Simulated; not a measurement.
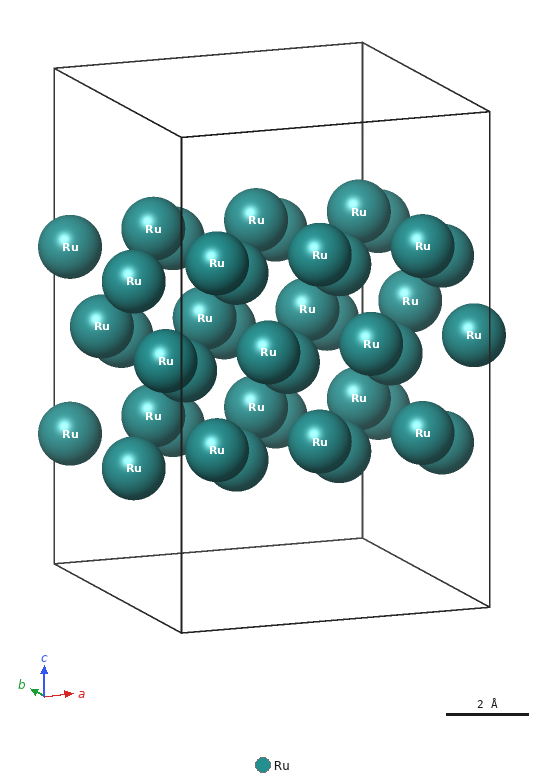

Figure 1. The input geometry (spheres-only view of the 3 × 2 repeat of the cell, with the vacuum cut short, seen slightly off an axis).

Single-point calculation of Ru

The run: single-point calculation of Ru (slab, 6 atoms in the cell). Method and program: DFT PBE, scalar-relativistic, plane waves, PAW, no spin polarisation.

The structure derives from an entry of the Crystallography Open Database. Figures and captions count atoms from 1; the log counts them from 0 in places.

## Output
```
Engine: dft, x86_64-unknown-linux-gnu
Pseudopotentials: kind: paw
Pseudopotential: Ru, paw, valence charge 16, recommended cutoff 420 eV (normal), Ru.paw
Functional definition: PBE
  parameter kappa = 0.804
  parameter beta = 0.06672455060314922
  exchange = pbe_x(kappa = kappa, mu = beta*pi^2/3)
  correlation = pbe_c(beta = beta)
Crystal: 6 atoms, lattice volume = 239.548 Å³
Basis set: ecut = 420 eV, 4747 PW (Γ), exchange–correlation on 40×60×288 points (8 copies of the dense FFT grid, shifted against one another)
Bands: 58, of which v1, the nominal top of the filled ones, is band 48 counted from 1 (47 counted from 0)
Symmetry: 4 space group operations
k-points: 35 of 104
Non-local potential: Ru, projectors of the file, l = 0: 3, l = 1: 2, l = 2: 2, l = 3: 1
PAW form: soft (Blöchl's): semilocal exchange-correlation on the pseudo side does not see the compensation charge
PAW one-centre angular grid: Ru, 590 points (default); XC on 64 Gauss nodes
Initial density: superposition of atomic densities (neutral atoms: chi_scale 0, normalization atom), corrected by the library's trained network
Initial wavefunctions: pseudopotential atomic-orbital guess
Functional: x = pbe(κ = 0.804, μ = 0.2195149727645171), c = pbe(β = 0.06672455060314922)
SCF iter   1: F=—  HF=-35267.755621 eV  |F-HF|=—  |Δ(HF+E_count)|=         —  Δρ=9.47e-3  dr2=3.62e-1  ethr=1.77e-3  p=0.000 e·Å  D=2.01e-14 V/Å  ΔV_dip=-0.00 eV  dr2_dipole=2.97e-8  V_vac-E_F(+/−)=4.69/4.69 eV  ⟨swp⟩=7.9  Hψ=8569  notcnv=0
efield: sawtooth ramp at fractional position 0.9500 (placed from the atoms, in the widest stretch of the axis that holds none; the zero of the levels goes with the place), width 0.1000; the density the first Hamiltonian is built on has a dipole p = 0.000 e·Å; the dipole correction subtracts the counter field D = 2.01e-14 V/Å, which shifts the + side's vacuum level by -0.00 eV against the − side's; the planar-averaged density in the ramp window peaks in size at 5.3e-5 e/Å³
preconditioner: auto → LDOS  [metal: Δε(μ)=0.041 eV  Ē_g=4.221 eV  σ=0.100 eV  W_gap=0.23  n_scr=42 (ndim 8)  ℏωp=16.6 eV  f_vac=0.576  D(μ)=7.79/eV (n_scr^D=50)  β→1.0]
SCF iter   2: F=—  HF=-35267.751056 eV  |F-HF|=—  |Δ(HF+E_count)|=   4.56e-3  Δρ=4.04e-3  dr2=3.98e-2  ethr=3.77e-4  p=0.000 e·Å  D=2.02e-6 V/Å  ΔV_dip=-0.00 eV  dr2_dipole=5.85e-8  V_vac-E_F(+/−)=4.72/4.72 eV  ⟨swp⟩=2.6  Hψ=3304  notcnv=0  defer=59
SCF iter   3: F=—  HF=-35267.745985 eV  |F-HF|=—  |Δ(HF+E_count)|=   5.07e-3  Δρ=1.94e-3  dr2=1.80e-2  ethr=4.15e-5  p=0.000 e·Å  D=1.28e-6 V/Å  ΔV_dip=-0.00 eV  dr2_dipole=3.41e-9  V_vac-E_F(+/−)=4.77/4.77 eV  ⟨swp⟩=3.1  Hψ=4631  notcnv=0  defer=59
SCF iter   4: F=—  HF=-35267.743252 eV  |F-HF|=—  |Δ(HF+E_count)|=   2.73e-3  Δρ=9.41e-4  dr2=2.28e-3  ethr=1.87e-5  p=-0.000 e·Å  D=-2.68e-7 V/Å  ΔV_dip=0.00 eV  dr2_dipole=8.95e-11  V_vac-E_F(+/−)=4.76/4.76 eV  ⟨swp⟩=2.5  Hψ=2736  notcnv=0  defer=59
SCF iter   5: F=—  HF=-35267.742824 eV  |F-HF|=—  |Δ(HF+E_count)|=   4.28e-4  Δρ=1.76e-4  dr2=1.36e-4  ethr=2.38e-6  p=0.000 e·Å  D=1.67e-7 V/Å  ΔV_dip=-0.00 eV  dr2_dipole=5.92e-11  V_vac-E_F(+/−)=4.76/4.76 eV  ⟨swp⟩=2.1  Hψ=2818  notcnv=0  defer=59
SCF iter   6: F=—  HF=-35267.742823 eV  |F-HF|=—  |Δ(HF+E_count)|=   4.66e-7  Δρ=3.13e-5  dr2=5.99e-6  ethr=1.42e-7  p=-0.000 e·Å  D=-9.99e-8 V/Å  ΔV_dip=0.00 eV  dr2_dipole=6.13e-12  V_vac-E_F(+/−)=4.76/4.76 eV  ⟨swp⟩=2.3  Hψ=3287  notcnv=0  defer=59
SCF iter   7: F=—  HF=-35267.742720 eV  |F-HF|=—  |Δ(HF+E_count)|=   1.03e-4  Δρ=8.51e-6  dr2=2.68e-7  ethr=6.24e-9  p=0.000 e·Å  D=1.29e-7 V/Å  ΔV_dip=-0.00 eV  dr2_dipole=1.64e-15  V_vac-E_F(+/−)=4.76/4.76 eV  ⟨swp⟩=2.2  Hψ=3152  notcnv=0  defer=25
SCF iter   8: F=-35267.742721 eV  HF=-35267.742721 eV  |F-HF|=9.09e-8  |Δ(HF+E_count)|=   1.60e-7  Δρ=3.47e-6  dr2=2.85e-8  ethr=1.04e-10  p=-0.000 e·Å  D=-1.82e-8 V/Å  ΔV_dip=0.00 eV  dr2_dipole=3.53e-14  V_vac-E_F(+/−)=4.76/4.76 eV  ⟨swp⟩=18.5  Hψ=18168  notcnv=0
SCF 1 converged in 8 iterations: F = -35267.742721 eV  dr2 = 2.85e-8
  greatest PAW one-centre occupation: 0.998 electrons in one spin orbital (limit 2), on the Ru atom at site 0 (counted from 0), in its partial waves of l = 0
```

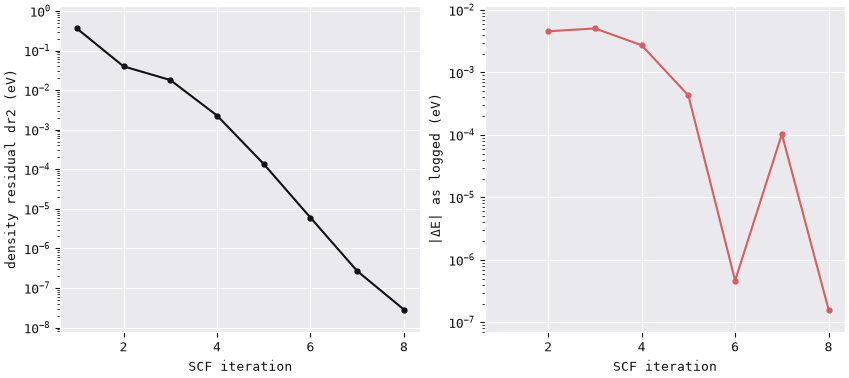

Figure 2. Convergence of the self-consistent field: density residual dr2 and size of the energy change against the SCF iteration. The residual falls at every step.

```
WARN: The output density's exchange-correlation potential varies sharply where the density is thin. Do not read a vacuum level from v_tot or v_xc, or from such a field of the output density. On a cell that repeats whose density bears no net charge and no dipole along the vacuum's axis use v_es (v_loc + v_h of the components); under efield.dipole_correction with no amplitude use v_es + v_field, which holds any external_charges[].barrier, or the levels of the report's work_function block, which leave it out; under a non-zero efield.amplitude the vacuum is tilted and has no level; on a cell that repeats and bears such a dipole with no correction it is tilted too, and efield.dipole_correction with no amplitude gives each side of its ramp a level where efield: is served; in a cell that repeats whose density bears a net charge (total_charge, or a fill off its count) it is curved and has none; of a slab under crystal.periodic whose density bears no net charge use v_es, which has a level on each side, short of where the two are joined; of another it falls or rises all the way out and has none; of a slab beside external_charges read slab_vacuum_level instead, which it has where they leave it neutral. The grid or the basis barely resolves most such structure, and the values can differ between equally converged runs; as a rule a tighter scf.convergence.dr2_threshold does not remove it. Where the density itself ripples (under the LDA too) a higher basis.ecutwfc lessens it. The files hold the spikes' plane waves up to the density's cutoff. Files: v_tot_of_output_density and the like, and their columns of v_z.tsv (output.write_potential); v_xc_of_output_density and the like, and their columns of v_comp_z.tsv (output.write_potential_components). Measured: with its Gaussian average of σ = 0.25 Å subtracted twice, the exchange-correlation potential is over 0.1 eV at 8 of the grid points where the equally averaged density (valence and model cores) is under 1e-3 e/Å³, and 0.176 eV at the most among them, at an averaged density of 2.4e-8 e/Å³. The input density's (outcome.potential() and, of a run that writes arrays, v_tot and v_xc) is over 0.1 eV, so measured, at 342 points of its own thin density, 0.163 eV at the most. See output.write_potential in the manual, Limitations
SCF converged after 8 iterations
Free energy (F): -35267.742721 eV
Harris-Foulkes:  -35267.742721 eV  (|F-HF|=9.09e-8)
Internal energy: -35267.701251 eV  (E = F + TS)
E sigma→0 (E₀):  -35267.721986 eV
Entropy (-TS):   -0.041470 eV (-6.912 meV/atom)
Fermi energy:    4.914211 eV
Dipole field:    D = 0.000000 V/Å  (p = 0.000000 e·Å, saw-weighted, corrected)
Work function:   Φ+ = 4.7609 eV   Φ− = 4.7609 eV
Levels:          The Fermi level and band energies are counted from a zero that moves with the ramp; work functions are not
--- Per-component energies (eV) ---
  E_band       = -2078.624776
  E_kinetic    = 3075.304408
  E_local      = -114872.241311  (includes V_loc(G=0)·N_el)
  E_nonlocal   = 2062.904816
  E_hartree    = 55206.346447
  E_xc         = -1135.621174
  E_vxc        = -1424.717577  (∫ρ·V_xc dr)
  E_paw        = -20765.894101  (= ΣΔE_a)
  E_vpaw       = -1332.562526  (= ΣTr[D̂ρ^β])
  E_aug_tail   = -0.001131  (compensation charges beyond the density's cutoff)
  E_efield     = 0.000000  (sawtooth field / dipole correction)
  E_vefield    = 0.000000  (∫n·V_field dr)
  E_ewald      = 41161.500795
  E_smearing   = -0.041470  (= −TS)
  E_closure    = 0.000000  (closes the sum)
  Σ components = -35267.742721   (vs F -35267.742721, Δ=0.00e0)
--- Forces (eV/Å), atoms counted from 1 ---
  atom   1  Ru    -0.00000000     0.00000000     1.00891366
  atom   2  Ru     0.00000000     0.00000000    -0.19499905
  atom   3  Ru    -0.00000000    -0.00000000     0.02987487
  atom   4  Ru     0.00000000    -0.00000000    -0.02987306
  atom   5  Ru    -0.00000000     0.00000000     0.19499639
  atom   6  Ru     0.00000000     0.00000000    -1.00891601
  max |Σ_I F_I| component: 3.20e-6 eV/Å
--- Stress (GPa, compression-positive) ---
       -4.293568       0.000000       0.000000
        0.000000      -4.227747       0.000000
        0.000000       0.000000      -3.212741
  P = ⅓ Tr σ = -3.9114 GPa (-39.114 kbar)
--- Band table (eV; the first three rows and the last of 35) ---
  k-point 0: bands = ["-68.2539", "-68.1137", "-67.9486", "-67.9370", "-67.6266", "-67.6258", "-38.6355", "-38.3523", "-38.2752", "-38.2269", "-38.1414", "-38.0422", "-37.8597", "-37.8100", "-37.7779", "-37.7653", "-37.6804", "-37.6630", "-37.5730", "-37.5515", "-37.4244", "-37.4194", "-37.3187", "-37.3150", "-2.2830", "-0.9431", "-0.6398", "-0.4134", "-0.3194", "0.0951", "0.1370", "1.8166", "1.9622", "2.1434", "2.1652", "2.6373", "2.7951", "2.9379", "2.9544", "3.0986", "3.2166", "3.3865", "3.4013", "3.4069", "3.5381", "3.6077", "3.8285", "4.0536", "4.5567", "4.6014", "4.9167", "4.9443", "5.9432", "6.0899", "6.2568", "6.7553", "6.8213", "6.9119"]
  k-point 1: bands = ["-68.2482", "-68.1183", "-67.9471", "-67.9360", "-67.6285", "-67.6277", "-38.6099", "-38.3738", "-38.3198", "-38.1738", "-38.0907", "-38.0333", "-37.8959", "-37.8186", "-37.7802", "-37.7570", "-37.6756", "-37.6590", "-37.5765", "-37.5509", "-37.4385", "-37.4380", "-37.3236", "-37.3199", "-2.1250", "-0.8794", "-0.5918", "-0.5373", "-0.3667", "0.1251", "0.5955", "1.7296", "1.8630", "2.1134", "2.2169", "2.2675", "2.5230", "2.7975", "2.8867", "2.9578", "3.0458", "3.2895", "3.4529", "3.5054", "3.7063", "4.0143", "4.1842", "4.5777", "4.6355", "4.6357", "4.8517", "4.9686", "5.8709", "6.0605", "6.2364", "6.6730", "6.6918", "6.8351"]
  k-point 2: bands = ["-68.2321", "-68.1321", "-67.9431", "-67.9339", "-67.6331", "-67.6324", "-38.5524", "-38.3780", "-38.3750", "-38.1103", "-38.0081", "-37.9914", "-37.9383", "-37.8435", "-37.8198", "-37.7574", "-37.6628", "-37.6493", "-37.5845", "-37.5487", "-37.4792", "-37.4764", "-37.3358", "-37.3324", "-1.6868", "-0.8041", "-0.7135", "-0.2773", "-0.2331", "0.3152", "1.0799", "1.0839", "1.8397", "1.8695", "1.9866", "2.2423", "2.4736", "2.5386", "2.7660", "2.8648", "2.9603", "3.2234", "3.4627", "3.5668", "4.2081", "4.4231", "4.5248", "4.6909", "4.7577", "4.8176", "5.2019", "5.5190", "5.5677", "5.9198", "5.9952", "6.1325", "6.4220", "6.5125"]
  k-point 34: bands = ["-68.1277", "-68.1277", "-67.8876", "-67.8876", "-67.5915", "-67.5915", "-38.6088", "-38.6088", "-38.3689", "-38.3689", "-38.2134", "-38.2134", "-37.9993", "-37.9993", "-37.9205", "-37.9205", "-37.7614", "-37.7614", "-37.6153", "-37.6153", "-37.5573", "-37.5573", "-37.4996", "-37.4996", "-0.6291", "-0.6291", "-0.3935", "-0.3935", "0.3362", "0.3362", "0.9265", "0.9265", "1.1208", "1.1208", "1.7777", "1.7777", "2.9326", "2.9326", "3.4143", "3.4143", "3.7038", "3.7038", "3.8851", "3.8851", "4.8600", "4.8600", "5.3175", "5.3175", "5.9018", "5.9018", "6.1963", "6.1963", "6.5631", "6.5631", "8.1847", "8.1847", "8.5891", "8.5891"]
```

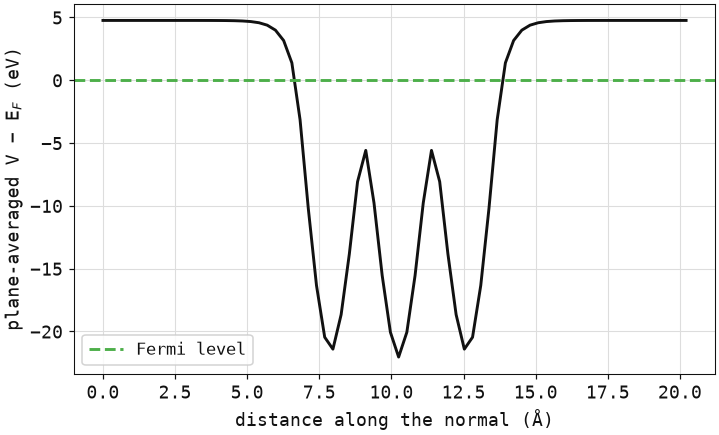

Figure 3. Plane average of the electrostatic potential energy of an electron across the cell, from the Fermi level. The vacuum level lies 4.76 eV above the Fermi level.

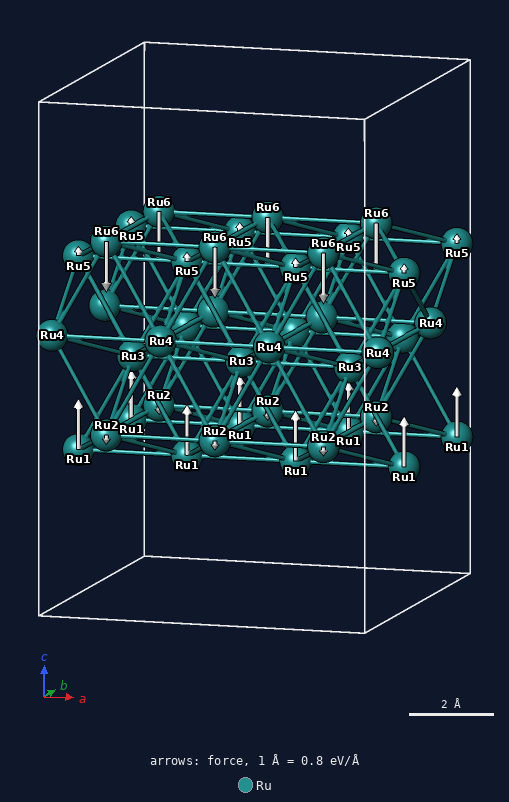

Figure 4. Forces on the atoms as white arrows (ball-and-stick view of the 3 × 2 repeat of the cell, with the vacuum cut short, seen slightly off an axis; atoms are numbered from 1 in the order of the input); the smallest are left out. The largest act on Ru1, Ru6 (1.01 eV/Å). The geometry is not a stationary point of this energy.

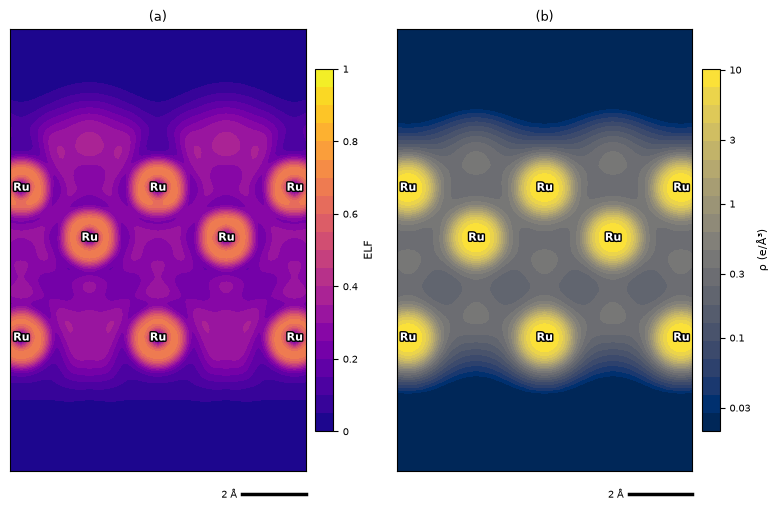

Figure 5. (a) electron localisation function; (b) valence pseudo-density on the (100) plane of the calculation cell, a cut from vacuum to vacuum. Atoms in the plane: Ru. Ru–Ru (2.66 Å): the density is about 0.41 e/Å³ at the midpoint; the ELF is about 0.30 at the midpoint (no localised pair between them). The density dies away to nearly zero in the vacuum. The strong features right at Ru lie inside the PAW spheres (semicore, d or f shells) and say nothing about bonding. In a PAW calculation such maps are meaningful between the atoms, not at the nuclei.

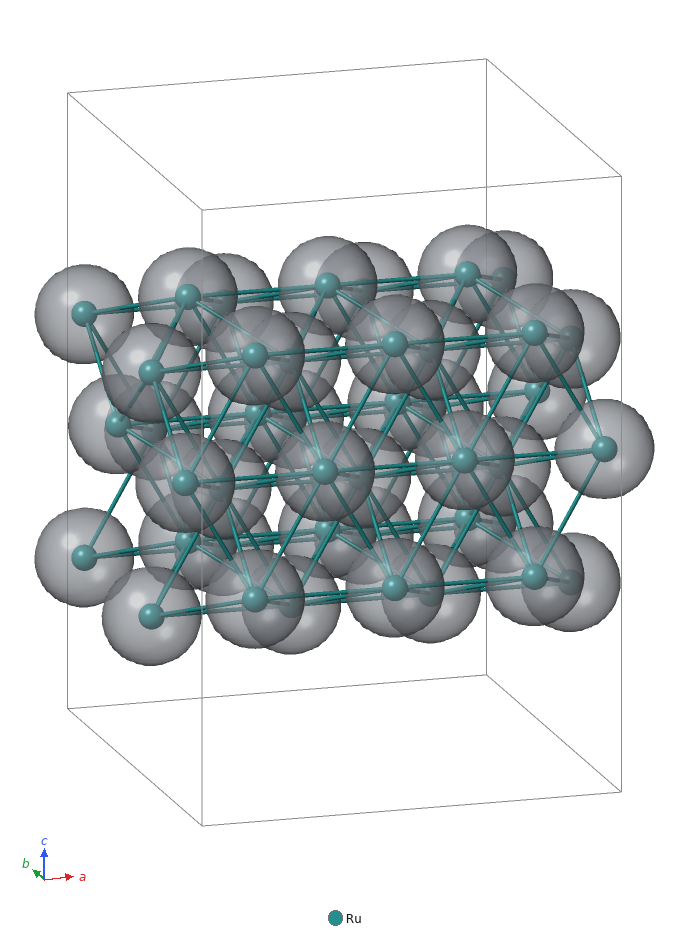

Figure 6. Isosurface of the valence pseudo-density at 1 e/Å³ (grey), seen slightly off an axis. Sticks mark near contacts. At this value the density breaks into separate islands; it holds about 70 % of the electrons treated as valence (semicore included). It is pinched off along the Ru–Ru (2.66 Å) and Ru–Ru (2.72 Å) contacts. On the grid the lowest density along these lines, outside the cores, is 0.42 e/Å³ (Ru–Ru, 2.66 Å) and 0.39 e/Å³ (Ru–Ru, 2.72 Å).

The run was set up as follows.

## Input file
```yaml
crystal:
  lattice:
    - [2.7200250913, 0.0, 0.0]
    - [0.0, 4.2967694967, 0.0]
    - [0.0, 0.0, 20.4964252653]
  atoms:
    - { symbol: Ru, position: [0.0, 0.75, 0.3659174662] }
    - { symbol: Ru, position: [0.5, 0.25, 0.4042267616] }
    - { symbol: Ru, position: [0.5, 0.75, 0.4808453523] }
    - { symbol: Ru, position: [0.0, 0.25, 0.5191546477] }
    - { symbol: Ru, position: [0.0, 0.75, 0.5957732384] }
    - { symbol: Ru, position: [0.5, 0.25, 0.6340825338] }
basis:
  ecutwfc: 420
kpoints:
  mp_grid: { grid: [13, 8, 1] }
hamiltonian:
  xc: pbe
scf:
  occupations: { method: gaussian, width: 0.1 }
output:
  forces: true
  stress: true
  eigenvalues: true
  write_density: true
  write_potential: true
  elf: true
  volumetric_format: npy
efield:
  axis: 3
  dipole_correction: true
```

Launched with:
```bash
dft run input.yaml --threads 1 --pin off --max-ram 2560MiB --backend cpu --events-out ev --progress --plain --runs-dir out
```

## Results in brief

```tsv
quantity	value
outcome	converged
electrons treated	96
free energy	−35267.7427 eV
work function, top face	4.76 eV
work function, bottom face	4.76 eV
Fermi energy	4.914 eV
gap on the k-point mesh	none (metallic)
work function (upper face)	4.76 eV
largest force (length of the vector)	1.009 eV/Å
hardware	1 thread of Intel Xeon @ 2.50GHz (Skylake/Cascade Lake), 16 GiB of memory available, shared host
wall time	46 s
peak memory	0.66 GiB
```

## Remarks

The program warns: the exchange-correlation potential is rough where the density is thin.
